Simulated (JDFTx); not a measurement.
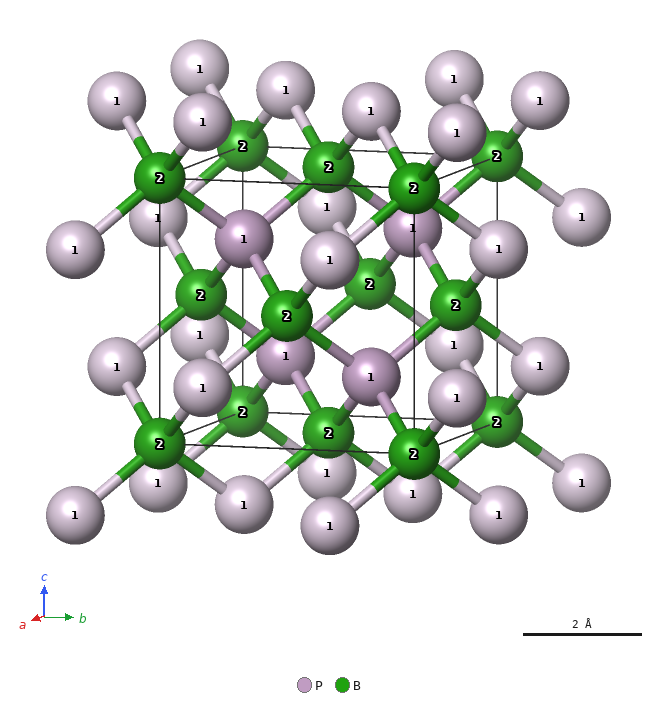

Figure 1. The structure as given in the input (ball-and-stick view of the cell 4 times as large as that of the calculation, set on its symmetry axes, seen slightly off an axis; neighbours outside the cell are drawn fainter; atoms are numbered from 1 in the order of the input). An atom can appear more than once, as a periodic image.

## Band-structure run, with input and output: BP

BP (F-43m, 2 atoms in the cell), computed with Kohn-Sham DFT of a periodic cell, LDA, PseudoDojo-SR-LDA-0.4.1-standard, no spin polarisation (JDFTx 1.7.0 (patched build)).

The structure derives from an entry of the Crystallography Open Database.

The input:
```
include BP.lattice
coords-type Lattice
include BP.ionpos

ion-species pseudo/P.upf
ion-species pseudo/B.upf
elec-cutoff 38 304
elec-ex-corr lda-PW
elec-smearing Fermi 0.0018374661
elec-n-bands 9
electronic-minimize nIterations 30 energyDiffThreshold 1e-06
davidson-band-ratio 1.3
forces-output-coords Cartesian
include path.kpoints
symmetries none
fix-electron-density run.$VAR

dump-name bands.$VAR
dump End Ecomponents EigStats BandEigs Kpoints Forces
```

File BP.lattice:
```
lattice \
    0.0000000000     4.2877885768     4.2877885768 \
    4.2877885768     0.0000000000     4.2877885768 \
    4.2877885768     4.2877885768     0.0000000000
```

File BP.ionpos:
```
ion P      0.7500000000     0.7500000000     0.7500000000 1
ion B      0.0000000000     0.0000000000     0.0000000000 1
```

File path.kpoints:
```
kpoint +0.0000000000 +0.0000000000 +0.0000000000 0.020000000000
kpoint +0.0714285714 +0.0000000000 +0.0714285714 0.020000000000
kpoint +0.1428571429 +0.0000000000 +0.1428571429 0.020000000000
kpoint +0.2142857143 +0.0000000000 +0.2142857143 0.020000000000
kpoint +0.2857142857 +0.0000000000 +0.2857142857 0.020000000000
kpoint +0.3571428571 +0.0000000000 +0.3571428571 0.020000000000
kpoint +0.4285714286 +0.0000000000 +0.4285714286 0.020000000000
kpoint +0.5000000000 +0.0000000000 +0.5000000000 0.020000000000
kpoint +0.5000000000 +0.0833333333 +0.5833333333 0.020000000000
kpoint +0.5000000000 +0.1666666667 +0.6666666667 0.020000000000
kpoint +0.5000000000 +0.2500000000 +0.7500000000 0.020000000000
kpoint +0.4375000000 +0.3125000000 +0.7500000000 0.020000000000
kpoint +0.3750000000 +0.3750000000 +0.7500000000 0.020000000000
kpoint +0.3281250000 +0.3281250000 +0.6562500000 0.020000000000
kpoint +0.2812500000 +0.2812500000 +0.5625000000 0.020000000000
kpoint +0.2343750000 +0.2343750000 +0.4687500000 0.020000000000
kpoint +0.1875000000 +0.1875000000 +0.3750000000 0.020000000000
kpoint +0.1406250000 +0.1406250000 +0.2812500000 0.020000000000
kpoint +0.0937500000 +0.0937500000 +0.1875000000 0.020000000000
kpoint +0.0468750000 +0.0468750000 +0.0937500000 0.020000000000
kpoint +0.0000000000 +0.0000000000 +0.0000000000 0.020000000000
kpoint +0.0833333333 +0.0833333333 +0.0833333333 0.020000000000
kpoint +0.1666666667 +0.1666666667 +0.1666666667 0.020000000000
kpoint +0.2500000000 +0.2500000000 +0.2500000000 0.020000000000
kpoint +0.3333333333 +0.3333333333 +0.3333333333 0.020000000000
kpoint +0.4166666667 +0.4166666667 +0.4166666667 0.020000000000
kpoint +0.5000000000 +0.5000000000 +0.5000000000 0.020000000000
kpoint +0.5250000000 +0.4500000000 +0.5250000000 0.020000000000
kpoint +0.5500000000 +0.4000000000 +0.5500000000 0.020000000000
kpoint +0.5750000000 +0.3500000000 +0.5750000000 0.020000000000
kpoint +0.6000000000 +0.3000000000 +0.6000000000 0.020000000000
kpoint +0.6250000000 +0.2500000000 +0.6250000000 0.020000000000
kpoint +0.5625000000 +0.2500000000 +0.6875000000 0.020000000000
kpoint +0.5000000000 +0.2500000000 +0.7500000000 0.020000000000
kpoint +0.5000000000 +0.2916666667 +0.7083333333 0.020000000000
kpoint +0.5000000000 +0.3333333333 +0.6666666667 0.020000000000
kpoint +0.5000000000 +0.3750000000 +0.6250000000 0.020000000000
kpoint +0.5000000000 +0.4166666667 +0.5833333333 0.020000000000
kpoint +0.5000000000 +0.4583333333 +0.5416666667 0.020000000000
kpoint +0.5000000000 +0.5000000000 +0.5000000000 0.020000000000
kpoint +0.4791666667 +0.4791666667 +0.5416666667 0.020000000000
kpoint +0.4583333333 +0.4583333333 +0.5833333333 0.020000000000
kpoint +0.4375000000 +0.4375000000 +0.6250000000 0.020000000000
kpoint +0.4166666667 +0.4166666667 +0.6666666667 0.020000000000
kpoint +0.3958333333 +0.3958333333 +0.7083333333 0.020000000000
kpoint +0.3750000000 +0.3750000000 +0.7500000000 0.020000000000
kpoint +0.6250000000 +0.2500000000 +0.6250000000 0.020000000000
kpoint +0.5833333333 +0.1666666667 +0.5833333333 0.020000000000
kpoint +0.5416666667 +0.0833333333 +0.5416666667 0.020000000000
kpoint +0.5000000000 +0.0000000000 +0.5000000000 0.020000000000
```

Run on 1 thread of Arm Neoverse V1, 24 GiB of memory available, shared host.

Launched with:
```bash
jdftx -c 1 -i bands.in -o bands.out
```

Log:
```
*************** JDFTx 1.7.0 (patched build) ***************

Input parsed successfully to the following command list (including defaults):
[... the input with its defaults ...]

---------- Initializing the Grid ----------
R =
[            0      4.28779      4.28779  ]
[      4.28779            0      4.28779  ]
[      4.28779      4.28779            0  ]
unit cell volume = 157.663
G =
[  -0.732684   0.732684   0.732684  ]
[   0.732684  -0.732684   0.732684  ]
[   0.732684   0.732684  -0.732684  ]
Minimum fftbox size, Smin = [  48  48  48  ]
Chosen fftbox size, S = [  48  48  48  ]

---------- Initializing tighter grid for wavefunction operations ----------
R =
[            0      4.28779      4.28779  ]
[      4.28779            0      4.28779  ]
[      4.28779      4.28779            0  ]
unit cell volume = 157.663
G =
[  -0.732684   0.732684   0.732684  ]
[   0.732684  -0.732684   0.732684  ]
[   0.732684   0.732684  -0.732684  ]
Minimum fftbox size, Smin = [  36  36  36  ]
Chosen fftbox size, S = [  36  36  36  ]

---------- Exchange Correlation functional ----------
Initalized Slater LDA exchange.
Initalized Perdew-Wang LDA correlation.

---------- Setting up pseudopotentials ----------
Width of ionic core gaussian charges (only for fluid interactions / plotting) set to 0

Reading pseudopotential file 'pseudo/P.upf':
  'P' pseudopotential, 'SLA  PW   NOGX NOGC' functional
  Generated using ONCVPSP code by D. R. Hamann
  5 valence electrons, 2 orbitals, 6 projectors, 1001 radial grid points, with lMax = 2
    3S    l: 0   occupation:  2.0   eigenvalue: -0.515099
    3P    l: 1   occupation:  3.0   eigenvalue: -0.205677
  Core radius for overlap checks: 1.66 bohrs.

Reading pseudopotential file 'pseudo/B.upf':
  'B' pseudopotential, 'SLA  PW   NOGX NOGC' functional
  Generated using ONCVPSP code by D. R. Hamann
  3 valence electrons, 2 orbitals, 4 projectors, 1001 radial grid points, with lMax = 1
    2S    l: 0   occupation:  2.0   eigenvalue: -0.344843
    2P    l: 1   occupation:  1.0   eigenvalue: -0.136532
  Core radius for overlap checks: 1.18 bohrs.

Initialized 2 species with 2 total atoms.

Folded 50 k-points by 1x1x1 to 50 k-points.

---------- Setting up k-points, bands, fillings ----------
No reducable k-points.
Computing the number of bands and number of electrons
Calculating initial fillings.
nElectrons:   8.000000   nBands: 9   nStates: 50

----- Setting up reduced wavefunction bases (one per k-point) -----
average nbasis = 1764.720 , ideal nbasis = 1764.004

---------- Setting up ewald sum ----------
Optimum gaussian width for ewald sums = 1.947439 bohr.
Real space sum over 1331 unit cells with max indices [  5  5  5  ]
Reciprocal space sum over 2197 terms with max indices [  6  6  6  ]

---------- Allocating electronic variables ----------
Reading n from file 'run.n' ... done
Initializing wave functions:  linear combination of atomic orbitals
Note: number of bands (9) exceeds available atomic orbitals (8)

----------- Band structure minimization -------------
Minimization will be done independently for each quantum number.

---- Minimization of quantum number:     0  [ +0.0000000 +0.0000000 +0.0000000 ]  0.040000000 ----
BandDavidson: Iter:   0  Eband: +0.160181927637407
BandDavidson: Iter:   1  Eband: +0.142633905420684  dEband: -1.754802e-02
BandDavidson: Iter:   2  Eband: +0.139761604640685  dEband: -2.872301e-03
BandDavidson: Iter:   3  Eband: +0.139170007318387  dEband: -5.915973e-04
[... 853 lines of inner loops ...]
BandDavidson: Iter:  11  Eband: +0.140628874093997  dEband: -1.082787e-06
BandDavidson: Iter:  12  Eband: +0.140628237651558  dEband: -6.364424e-07
BandDavidson: Converged (dEband<1.000000e-06)
	FillingsUpdate:  mu: +0.355027611  nElectrons: 8.000000

Dumping 'bands.eigStats' ...
	eMin: -0.234279 at state 20 ( [ +0.000000 +0.000000 +0.000000 ] spin 0 )
	HOMO: +0.331562 at state 0 ( [ +0.000000 +0.000000 +0.000000 ] spin 0 )
	mu  : +0.355028
	LUMO: +0.375805 at state 6 ( [ +0.428571 +0.000000 +0.428571 ] spin 0 )
	eMax: +0.881660 at state 7 ( [ +0.500000 +0.000000 +0.500000 ] spin 0 )
	HOMO-LUMO gap: +0.044242
	Optical gap  : +0.124465 at state 0 ( [ +0.000000 +0.000000 +0.000000 ] spin 0 )
Done!
```

Results in brief:

| quantity | value |
| --- | --- |
| outcome | converged |
| space group (tolerance 0.01 Å) | F-43m (216) |
| electrons treated | 8 |
| gap on the band path | 1.20 eV |
| wall time | 15 s |
| peak memory | 0.09 GiB |
